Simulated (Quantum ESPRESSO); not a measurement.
## A series of single points on CoTe

System: CoTe (P6₃/mmc, 4 atoms in the cell).
Method: Kohn-Sham DFT of a periodic cell, PBE, SSSP 1.3 efficiency PBE, spin-polarised (Quantum ESPRESSO 7.5).

The 7 runs differ only in the geometry, by an even scaling of the cell at fixed fractional positions. The structure derives from an entry of the Crystallography Open Database.

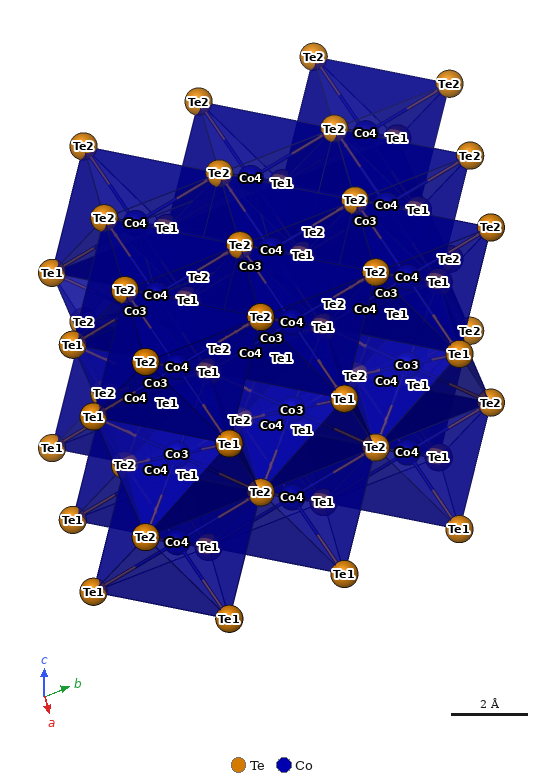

Figure 1. The structure of run 4 (polyhedral view of the cell of the calculation, repeated 2 × 2 × 1, seen at an oblique angle; polyhedra are completed across the faces of the cell; atoms are numbered from 1 in the order of the input).

### Input of run 4
```
&CONTROL
  calculation = 'scf'
  prefix = 'pwscf'
  outdir = './tmp'
  pseudo_dir = './pseudo'
  tprnfor = .true.
  tstress = .true.
  disk_io = 'nowf'
/
&SYSTEM
  ibrav = 0
  nat = 4
  ntyp = 2
  ecutwfc = 55
  ecutrho = 440
  nbnd = 35
  occupations = 'smearing'
  smearing = 'fd'
  degauss = 0.00367493
  nspin = 2
  starting_magnetization(1) = 0
  starting_magnetization(2) = 0.1176
/
&ELECTRONS
  conv_thr = 8d-10
  electron_maxstep = 120
  mixing_beta = 0.3
/
ATOMIC_SPECIES
Te   127.6000 Te_pbe_v1.uspp.F.UPF
Co    58.9332 Co_pbe_v1.2.uspp.F.UPF
CELL_PARAMETERS angstrom
   3.8860000000    0.0000000000    0.0000000000
  -1.9430000000    3.3653747191    0.0000000000
   0.0000000000    0.0000000000    5.3600000000
ATOMIC_POSITIONS crystal
Te     0.6666666667    0.3333333333    0.7500000000
Te     0.3333333333    0.6666666667    0.2500000000
Co     0.0000000000    0.0000000000    0.5000000000
Co     0.0000000000    0.0000000000    0.0000000000
K_POINTS automatic
8 8 5 0 0 0
```

Command:
```bash
OMP_NUM_THREADS=1 mpirun -n 2 pw.x -nk 2 -in pw.in > pw.out
```

Run 3 differs from it as follows:
```diff
-   3.8860000000    0.0000000000    0.0000000000
-  -1.9430000000    3.3653747191    0.0000000000
-   0.0000000000    0.0000000000    5.3600000000
+   3.8599186772    0.0000000000    0.0000000000
+  -1.9299593386    3.3427876310    0.0000000000
+   0.0000000000    0.0000000000    5.3240257617
```

### Results, with one run withheld

```csv
run,volume per atom (Å³),"free energy per atom, from the lowest run given (meV)",pressure (GPa)
1,16.473,42.69,10.97
2,16.823,22.33,7.58
3,17.174,?,?
4,17.524,1.74,1.92
5,17.875,0.00,−0.40
6,18.225,2.96,−2.40
7,18.576,10.11,−4.19
```

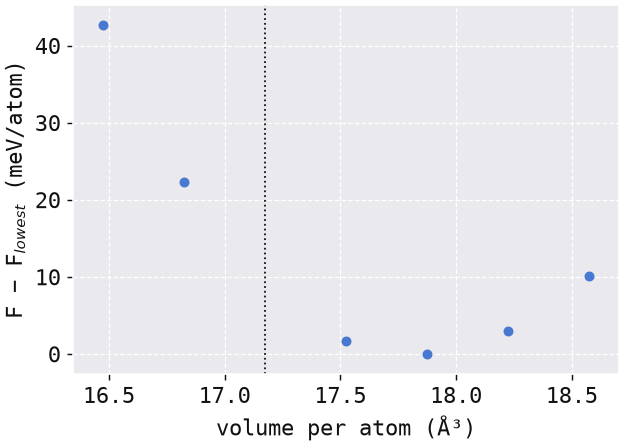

Figure 2. Free energy per atom of the runs given; the dotted line marks run 3.

Estimate the energy of run 3 from the others.

A cubic polynomial in V^(−2/3) (the Birch–Murnaghan form), fitted to the 6 runs given, misses them by at most 0.02 meV per atom. With x = V^(−2/3) − 0.14804 Å⁻², it reads F = 1.3799 + 1964.4 x + 6.7188e+05 x² + 3.7868e+06 x³ (meV per atom). At run 3 it gives 8.94 meV per atom, and the run itself gives 8.94. The slope of the fit gives a pressure −dF/dV of 4.63 GPa there, and the run prints 4.58 GPa. The two needn't agree exactly: the fit is approximate, and the printed stress carries an error of its own. The fit has its minimum at 17.823 Å³ per atom, where V d²F/dV² gives 112 GPa. Cell shape and fractional positions are held, so this is the stiffness under even scaling; the relaxed bulk modulus wasn't computed.

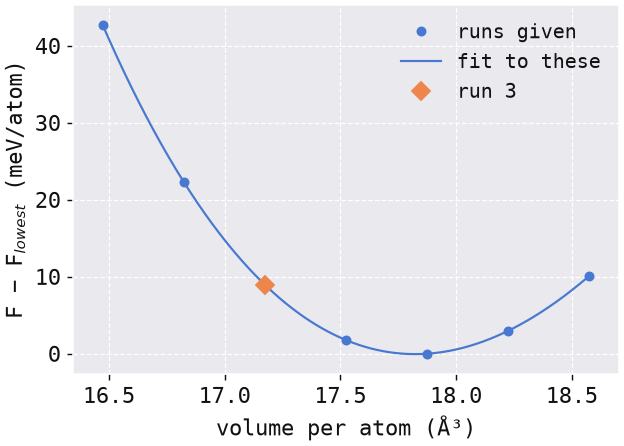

Figure 3. The fit and the withheld run.

### Some lines of the output (run 3)
```
[...]
     total energy              =    -649.96866607 Ry
     total energy              =    -649.96893306 Ry
     total energy              =    -649.96874746 Ry
     total energy              =    -649.96896410 Ry
     total energy              =    -649.96897299 Ry
     total energy              =    -649.96897466 Ry
     total energy              =    -649.96897381 Ry
     total energy              =    -649.96897479 Ry
     total energy              =    -649.96897483 Ry
     the Fermi energy is    13.4628 ev
!    total energy              =    -649.96897484 Ry
     The total energy is F=E-TS. E is the sum of the following terms:
     Computing stress (Cartesian axis) and pressure
          total   stress  (Ry/bohr**3)                   (kbar)     P=       45.83
```

Timing: 7 timed runs behind this (PBE single point; inputs of 4 atoms) needed 2.1 to 3.3 min of wall time each (median 2.3 min), on 2 MPI ranks of Arm Neoverse V1. The hosts were shared with other jobs, which can slow a run.
